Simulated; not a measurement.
# AlNi3 (Pm-3m): a series of runs

The runs below take AlNi3 through band structure, with PBEsol, LDA.

All numbers are computed with an electronic-structure code; they aren't measurements. Logs are shortened: lines on timing, memory, paths and dates and some standing lists are left out, and cuts for length are marked.

### Step 1. The crystal as given

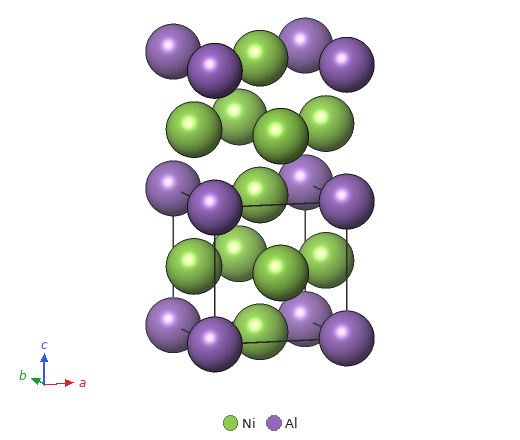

The structure, seen slightly off an axis (nickel green, aluminium purple).

The cell is a database's computed one.

### Step 2. Band structure, PBEsol, collinear spin, ferromagnetic start

Input file input.yaml:

```yaml
crystal:
  lattice:
    - [3.5230547267, 0.0, 0.0]
    - [0.0, 3.5230547267, 0.0]
    - [0.0, 0.0, 3.5230547267]
  atoms:
    - { symbol: Ni, position: [0.5, 0.5, 0.0], spin: 1.0 }
    - { symbol: Ni, position: [0.5, 0.0, 0.5], spin: 1.0 }
    - { symbol: Ni, position: [0.0, 0.5, 0.5], spin: 1.0 }
    - { symbol: Al, position: [0.0, 0.0, 0.0] }
kpoints:
  mp_grid: { grid: [8, 8, 8] }
  band_path:
    path:
      - [0.0, 0.0, 0.0]
      - [0.0, 0.5, 0.0]
      - [0.5, 0.5, 0.0]
      - [0.0, 0.0, 0.0]
      - [0.5, 0.5, 0.5]
      - [0.0, 0.5, 0.0]
    npoints: 8
scf:
  occupations: { method: fermi_dirac, width: 0.05 }
hamiltonian:
  xc: pbesol
  pseudopotentials: { kind: all_electron, lapw: { basis_error: 0.002 } }
magnetization:
  spin_polarized: true
output:
  forces: true
  stress: true
  eigenvalues: true
```

Potentials or basis: all-electron LAPW, scalar-relativistic.

Command:

```bash
dft run input.yaml --threads 4 --pin off --max-ram 12288MiB --backend cpu --events-out ev --progress --plain --runs-dir out
```

Standard output:

```text
Warning: RAYON_NUM_THREADS=4 ignored (pool sized by the plan → 4); use --threads N
LAPW: plane waves up to 8.669 Å⁻¹, error target 2.0e-3 eV per atom; small_component_spin mean_spin; Al in spheres of 1.246 Å, 11 of its electrons in bands, Dirac shells []; Ni in spheres of 1.246 Å, 18 of its electrons in bands, Dirac shells [] (how accurate: hamiltonian.pseudopotentials.lapw.basis_error, Limitations)
Engine: dft, aarch64-unknown-linux-gnu
Pseudopotentials: kind: all_electron
Pseudopotential: Ni, LAPW, valence charge 18, lapw/all_electron/scalar/gaussian/Ni, Koelling and Harmon's equation, gaussian nucleus
Pseudopotential: Al, LAPW, valence charge 11, lapw/all_electron/scalar/gaussian/Al, Koelling and Harmon's equation, gaussian nucleus
Functional definition: PBEsol
  exchange = pbesol_x
  correlation = pbesol_c
Crystal: 4 atoms, lattice volume = 43.728 Å³
Basis set: ecut = 286.3489234138983 eV, 461 PW (Γ), exchange–correlation at level 2
Bands: 41, of which v1, the nominal top of the filled ones, is band 33 counted from 1 (32 counted from 0)
Symmetry: 48 space group operations
Space group: Pm-3m (ITA 221), of the structure as read, at distance tolerance 3.5e-5 Å
Magnetic group: BNS 221.92 (UNI 1594), of the structure as read, at distance tolerance 3.5e-5 Å
k-points: 35 of 512
Non-local potential: Ni, projectors of the file, none
Non-local potential: Al, projectors of the file, none
Initial density: superposition of atomic densities (chi_scale 0.1, normalization cell)
Starting moments: Σ|m| = 3 μB on 3 of 4 sites
Initial wavefunctions: plane waves of lowest kinetic energy (no species holds an atomic orbital)
Functional: x = pbesol(κ = 0.804, μ = 0.12345679012345678), c = pbesol(β = 0.046)
iter 1 solved again at ethr=8.07e-4 eV; its pass at ethr=1.00e-1 eV (dr2=5.25e-1 eV) is discarded
SCF iter   1: F=—  HF=-130641.104166 eV  |F-HF|=—  |Δ(HF+E_count)|=         —  Δρ=3.86e-2 (↑2.75e-2 ↓3.86e-2)  dr2=5.24e-1  dr2_m=3.88e-1  M=0.807 μB ∫|m|=0.959 μB  β_m=0.30  ethr=8.07e-4  ⟨swp⟩=2.1  Hψ=20734  notcnv=0
Mixer restart at iter 1: flushing history
preconditioner: auto → Kerker (q_TF=auto, 2.915 Å⁻¹)  [metal: Δε(μ)=0.023 eV  Ē_g=9.349 eV  σ=0.050 eV  W_gap=0.12  n_scr=18 (ndim 8)  ℏωp=32.3 eV  f_vac=0.000  D(μ)=3.21/eV (n_scr^D=32)]
spin=Collinear: Kerker preconditioning applied to the charge; magnetization (m = ρ↑ − ρ↓) channel mixes plain (no charge-response kernel on spin).
SCF iter   2: F=—  HF=-130640.937061 eV  |F-HF|=—  |Δ(HF+E_count)|=   1.67e-1  Δρ=2.68e-2 (↑1.99e-2 ↓2.68e-2)  dr2=2.70e-1  dr2_m=1.92e-1  M=0.796 μB ∫|m|=0.955 μB  β_m=0.63  ethr=8.07e-4  ⟨swp⟩=2.0  Hψ=8588  notcnv=0
SCF iter   3: F=—  HF=-130641.138521 eV  |F-HF|=—  |Δ(HF+E_count)|=   2.01e-1  Δρ=1.19e-2 (↑6.99e-3 ↓1.19e-2)  dr2=2.38e-1  dr2_m=6.65e-3  M=0.606 μB ∫|m|=0.757 μB  β_m=0.46  ethr=4.15e-4  ⟨swp⟩=2.3  Hψ=8649  notcnv=0
iter 4 solved again at ethr=2.90e-5 eV; its pass at ethr=3.66e-4 eV (dr2=1.89e-2 eV) is discarded
SCF iter   4: F=—  HF=-130640.740219 eV  |F-HF|=—  |Δ(HF+E_count)|=   3.98e-1  Δρ=2.34e-3 (↑2.19e-3 ↓2.34e-3)  dr2=1.88e-2  dr2_m=7.82e-6  M=0.674 μB ∫|m|=0.837 μB  β_m=0.73  ethr=2.90e-5  ⟨swp⟩=2.0  Hψ=14454  notcnv=0
SCF iter   5: F=—  HF=-130640.741025 eV  |F-HF|=—  |Δ(HF+E_count)|=         —  Δρ=1.40e-3 (↑1.39e-3 ↓1.40e-3)  dr2=7.47e-3  dr2_m=3.16e-6  M=0.663 μB ∫|m|=0.818 μB  β_m=0.86  ethr=2.90e-5  ⟨swp⟩=2.0  Hψ=8052  notcnv=0
the basis was enlarged: its passes take 660.1 KiB over the memory plan, 4 of 4 planned eigensolver slots
SCF iter   6: F=—  HF=-130640.739911 eV  |F-HF|=—  |Δ(HF+E_count)|=   1.11e-3  Δρ=5.42e-4 (↑5.42e-4 ↓4.49e-4)  dr2=9.60e-4  dr2_m=4.70e-6  M=0.662 μB ∫|m|=0.810 μB  β_m=0.93  ethr=1.15e-5  ⟨swp⟩=2.0  Hψ=8053  notcnv=0
SCF iter   7: F=—  HF=-130640.739631 eV  |F-HF|=—  |Δ(HF+E_count)|=   2.81e-4  Δρ=9.46e-5 (↑9.46e-5 ↓7.13e-5)  dr2=2.69e-5  dr2_m=1.47e-7  M=0.666 μB ∫|m|=0.814 μB  β_m=0.87  ethr=1.48e-6  ⟨swp⟩=2.0  Hψ=8052  notcnv=0
SCF iter   8: F=—  HF=-130640.739609 eV  |F-HF|=—  |Δ(HF+E_count)|=   2.22e-5  Δρ=1.88e-5 (↑1.46e-5 ↓1.88e-5)  dr2=3.25e-7  dr2_m=2.94e-8  M=0.667 μB ∫|m|=0.817 μB  β_m=0.87  ethr=4.14e-8  ⟨swp⟩=2.0  Hψ=8052  notcnv=0
SCF iter   9: F=—  HF=-130640.739609 eV  |F-HF|=—  |Δ(HF+E_count)|=   1.56e-7  Δρ=8.68e-6 (↑6.26e-6 ↓8.68e-6)  dr2=5.58e-8  dr2_m=1.02e-8  M=0.668 μB ∫|m|=0.818 μB  β_m=0.94  ethr=5.00e-10  ⟨swp⟩=2.1  Hψ=8067  notcnv=0
SCF iter  10: F=—  HF=-130640.739609 eV  |F-HF|=—  |Δ(HF+E_count)|=   2.34e-8  Δρ=2.06e-6 (↑1.35e-6 ↓2.06e-6)  dr2=2.55e-9  dr2_m=5.90e-10  M=0.668 μB ∫|m|=0.818 μB  β_m=0.97  ethr=8.58e-11  ⟨swp⟩=2.5  Hψ=8100  notcnv=0
SCF iter  11: F=-130640.739609 eV  HF=-130640.739609 eV  |F-HF|=1.53e-9  |Δ(HF+E_count)|=   1.08e-9  Δρ=5.07e-7 (↑4.44e-7 ↓5.07e-7)  dr2=4.50e-10  dr2_m=2.15e-12  M=0.668 μB ∫|m|=0.818 μB  ethr=3.92e-12  ⟨swp⟩=2.1  Hψ=8067  notcnv=0
SCF 1 converged in 11 iterations: F = -130640.739609 eV  dr2 = 4.50e-10
NSCF: frozen V_eff on 41 k-points
SCF converged after 11 iterations
Magnetization: 0.6679 μB (32.8339 up, 32.1661 down)
Absolute magnetization: 0.8183 μB (∫|ρ↑−ρ↓|)
Spin contamination: 0.0110 ħ² per cell (⟨S²⟩ above its minimum at these occupations)
Per-site moments (μB) at R_I (Å): [(0.24035715625817922, 1.2455879253097286), (0.24035715625817922, 1.2455879253097286), (0.24035715625817922, 1.2455879253097286), (-0.020356832414161197, 1.2455879253097286)]
Free energy (F): -130640.739609 eV
Harris-Foulkes:  -130640.739609 eV  (|F-HF|=1.53e-9)
Internal energy: -130640.708943 eV  (E = F + TS)
E sigma→0 (E₀):  -130640.724276 eV
Entropy (-TS):   -0.030666 eV (-7.666 meV/atom)
Fermi energy:    17.102108 eV
--- Per-component energies (eV) ---
  E_band       = -1308.397105
  E_kinetic    = 132624.560118
  E_xc         = -5582.892140
  E_electrostatic = -257682.376921  (all electrons and nuclei)
  E_smearing   = -0.030666  (= −TS)
  E_closure    = 0.000000  (closes the sum)
  E_atoms      = -130611.525176  (free atoms, spherical and without spin; not in F)
  Σ components = -130640.739609   (vs F -130640.739609, Δ=0.00e0)
  Basis errors (estimates in eV, not in F): energy 3.9e-4 per atom: plane waves 3.1e-4 (1.6e-4 summed), levels above the bands 2.8e-104, relativity 2.3e-8, radial functions 8.4e-5, core shells 5.3e-10; eigenvalues (radial functions only) 2.5e-6; not estimated: angular momenta, meshes, grids; target (lapw.basis_error) 2.0e-3; muffin-tin radii Al 1.246 Å, Ni 1.246 Å
--- Forces (eV/Å), atoms counted from 1 ---
  atom   1  Ni     0.00000000     0.00000000     0.00000000
  atom   2  Ni    -0.00000000    -0.00000000     0.00000000
  atom   3  Ni     0.00000000    -0.00000000     0.00000000
  atom   4  Al    -0.00000000    -0.00000000     0.00000000
  max |Σ_I F_I| component: 1.66e-30 eV/Å
--- Stress (GPa, compression-positive) ---
       -0.698643      -0.000000       0.000000
       -0.000000      -0.698643       0.000000
        0.000000       0.000000      -0.698643
  P = ⅓ Tr σ = -0.6986 GPa (-6.986 kbar)
--- Band table (eV; the first three rows and the last of 70) ---
  k-point 0 ↑: bands = ["-85.7469", "-85.7127", "-85.7127", "-84.8076", "-46.5043", "-46.5043", "-46.5043", "-46.3319", "-46.3319", "-46.3319", "-46.2641", "-46.2641", "-46.2641", "-46.1899", "-46.1899", "-46.1899", "6.8738", "12.5813", "13.2841", "13.2841", "13.6580", "13.6580", "13.6580", "15.6910", "15.6910", "15.6910", "16.5565", "16.5565", "16.8725", "17.0681", "17.0681", "17.0681", "17.9172", "17.9172", "17.9172", "23.8127", "23.8127", "24.6770", "29.4952", "29.4952", "29.4952"]
  k-point 1 ↑: bands = ["-85.7457", "-85.7138", "-85.7127", "-84.8076", "-46.5030", "-46.5030", "-46.5021", "-46.3299", "-46.3299", "-46.3285", "-46.2649", "-46.2649", "-46.2643", "-46.1962", "-46.1924", "-46.1924", "7.0692", "12.6343", "13.1686", "13.4085", "13.6914", "13.6914", "13.7040", "15.5792", "15.5792", "15.6400", "16.4322", "16.5583", "16.6664", "16.6664", "16.7993", "17.0683", "17.2280", "18.5712", "18.5712", "23.7931", "24.2501", "25.4296", "28.5489", "28.5489", "28.9652"]
  k-point 2 ↑: bands = ["-85.7424", "-85.7170", "-85.7126", "-84.8076", "-46.4996", "-46.4996", "-46.4968", "-46.3249", "-46.3249", "-46.3181", "-46.2667", "-46.2667", "-46.2648", "-46.2134", "-46.1989", "-46.1989", "7.6449", "12.3522", "13.0814", "13.7487", "13.7824", "13.7824", "13.8269", "15.3112", "15.3112", "15.5051", "15.9071", "16.2311", "16.2311", "16.4327", "16.5118", "16.6352", "17.0688", "19.7307", "19.7307", "23.7379", "24.5163", "26.5182", "26.5182", "27.2074", "28.4710"]
  k-point 34 ↓: bands = ["-85.4181", "-85.4181", "-85.4181", "-84.8111", "-46.5029", "-46.5029", "-46.5029", "-46.0563", "-46.0563", "-46.0563", "-46.0393", "-45.9364", "-45.9364", "-45.9364", "-45.8477", "-45.8477", "11.3501", "13.1493", "13.1493", "13.1493", "14.9340", "14.9340", "14.9340", "15.2216", "15.2216", "15.2216", "15.9335", "15.9335", "15.9335", "16.2032", "16.2032", "16.7620", "17.2211", "17.2211", "17.2211", "20.8229", "21.4316", "21.4316", "21.4316", "35.5390", "35.5390"]
```

Wall time 31 s (4 threads of Arm Neoverse N1, shared host); peak memory 0.68 GiB.

Results:

```
Free energy             : -130640.7396 eV
Pressure                : -0.7 GPa
Band gap along the path : none (metal or under the smearing width)
Net moment              : 0.67 μB per cell
Absolute moment         : 0.82 μB per cell
Site moments            : Ni +0.24; Al -0.02 μB
```

Levels at the corners of the path, in eV from the Fermi level:
Spin up:
| point | band 29 | band 30 | band 31 | band 32 | band 33 | band 34 | band 35 | band 36 | band 37 | band 38 |
| --- | --- | --- | --- | --- | --- | --- | --- | --- | --- | --- |
| Γ | -0.23 | -0.03 | -0.03 | -0.03 | 0.82 | 0.82 | 0.82 | 6.71 | 6.71 | 7.57 |
| X | -1.24 | -1.20 | -1.06 | -0.49 | -0.03 | 5.62 | 5.62 | 5.65 | 5.65 | 6.53 |
| M | -1.33 | -1.24 | -0.99 | -0.97 | -0.58 | 0.91 | 0.91 | 8.26 | 8.26 | 8.39 |
| Γ | -0.23 | -0.03 | -0.03 | -0.03 | 0.82 | 0.82 | 0.82 | 6.71 | 6.71 | 7.57 |
| R | -1.32 | -1.08 | -1.08 | -0.33 | -0.22 | -0.22 | -0.22 | 3.63 | 4.14 | 4.14 |
| X | -1.24 | -1.20 | -1.06 | -0.49 | -0.03 | 5.62 | 5.62 | 5.65 | 5.65 | 6.53 |
Spin down:
```
point  band 29  band 30  band 31  band 32  band 33  band 34  band 35  band 36
    Γ     0.03     0.35     0.35     0.35     0.79     0.79     0.79     6.80
    X    -0.96    -0.96    -0.84    -0.30     0.35     5.67     5.67     5.71
    M    -1.15    -1.12    -0.79    -0.63    -0.45     1.17     1.17     8.31
    Γ     0.03     0.35     0.35     0.35     0.79     0.79     0.79     6.80
    R    -1.17    -0.90    -0.90    -0.34     0.12     0.12     0.12     3.72
    X    -0.96    -0.96    -0.84    -0.30     0.35     5.67     5.67     5.71
```

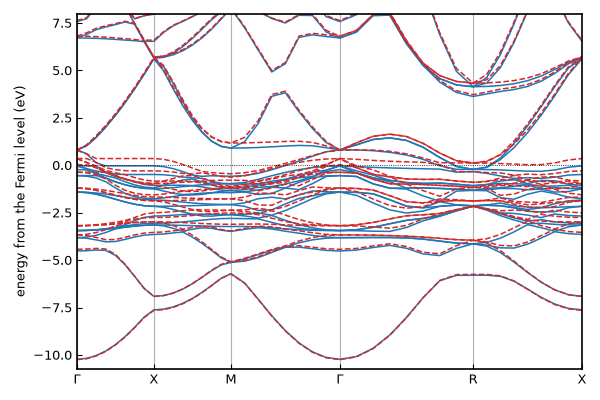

Bands along the path; spin up solid blue, spin down dashed red. Deeper bands lie below the picture.

### Step 3. Band structure, LDA, collinear spin, ferromagnetic start

input.yaml: that of step 2 with these lines changed.

```diff
@@ -24,3 +24,3 @@
 hamiltonian:
-  xc: pbesol
+  xc: lda
   pseudopotentials: { kind: all_electron, lapw: { basis_error: 0.002 } }
```

Potentials or basis: all-electron LAPW, scalar-relativistic.

Command:

```bash
dft run input.yaml --threads 4 --pin off --max-ram 12288MiB --backend cpu --events-out ev --progress --plain --runs-dir out
```

It took 32 s on 4 threads of Arm Neoverse N1, shared host; peak memory 0.68 GiB.

It converged, with:

```
Free energy             : -130534.6830 eV
Pressure                : -7.5 GPa
Band gap along the path : none (metal or under the smearing width)
Net moment              : 0.50 μB per cell
Absolute moment         : 0.58 μB per cell
Site moments            : Ni +0.18; Al -0.01 μB
```

Levels at the corners of the path, in eV from the Fermi level:
Spin up:
```csv
point,band 29,band 30,band 31,band 32,band 33,band 34,band 35,band 36
Γ,-0.17,0.05,0.05,0.05,0.86,0.86,0.86,6.78
X,-1.19,-1.16,-1.01,-0.44,0.05,5.67,5.67,5.69
M,-1.29,-1.20,-0.93,-0.92,-0.53,0.97,0.97,8.32
Γ,-0.17,0.05,0.05,0.05,0.86,0.86,0.86,6.78
R,-1.29,-1.04,-1.04,-0.25,-0.15,-0.15,-0.15,3.63
X,-1.19,-1.16,-1.01,-0.44,0.05,5.67,5.67,5.69
```
Spin down:
| point | band 30 | band 31 | band 32 | band 33 | band 34 | band 35 |
| --- | --- | --- | --- | --- | --- | --- |
| Γ | 0.29 | 0.29 | 0.29 | 0.86 | 0.86 | 0.86 |
| X | -1.00 | -0.85 | -0.29 | 0.30 | 5.72 | 5.72 |
| M | -1.10 | -0.79 | -0.69 | -0.43 | 1.15 | 1.15 |
| Γ | 0.29 | 0.29 | 0.29 | 0.86 | 0.86 | 0.86 |
| R | -0.90 | -0.90 | -0.23 | 0.07 | 0.07 | 0.07 |
| X | -1.00 | -0.85 | -0.29 | 0.30 | 5.72 | 5.72 |

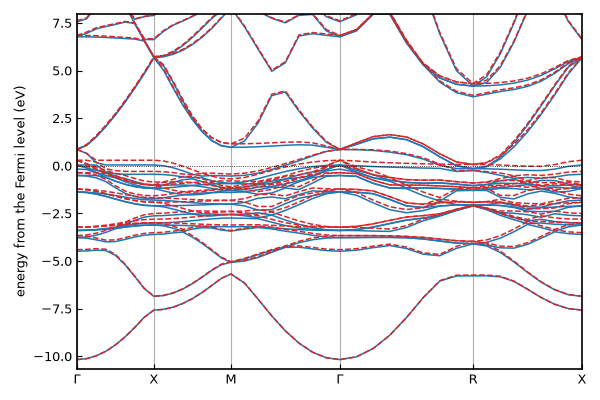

Bands along the path; spin up solid blue, spin down dashed red. Deeper bands lie below the picture.
